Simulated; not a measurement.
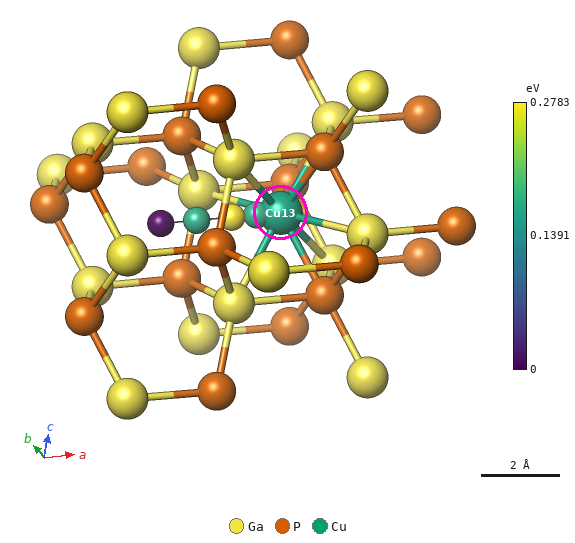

NEB run on a defect cell of composition Ga6CuP6 (13 atoms in the cell). Images are numbered from 0 (start) to 4 (end). The start is drawn whole; smaller spheres mark the moving atoms (Cu) in the later images, joined by lines and coloured by the energy of the image relative to the start. The picture is a ball-and-stick view of the atoms within 5.8 Å of the middle of the path, seen slightly off an axis. The moving atom is ringed, with any periodic copies. Bonds to atoms that aren't drawn are left out.

Level of theory: DFT PBE, scalar-relativistic, plane waves, PAW. Set-up: plane-wave cutoff 420 eV; k-point mesh 2 × 3 × 3; Gaussian smearing 0.02 eV; spin collinear; 3 movable images; climbing image.

**What moves, how far, and at what cost in energy?**

The Cu atom travels furthest, 3.20 Å from end to end, along −a, on a straight line. At the highest image its nearest neighbour (P) is 2.41 Å away, against 2.40 Å at the start, and the surrounding atoms stand up to 0.19 Å off the mean of their end positions. The barrier is about 0.278 eV in both directions, with image 2 at the top; the ends have the same energy. The band is converged.

Limits of the set-up: the k-point mesh may be coarse for a cell with partly filled bands; the periodic images lie only 6.4 Å apart, so the values are limited by the cell's size.

Cost: 20 min on 4 threads of Arm Neoverse V2, on a shared host, peak memory 1.5 GiB.
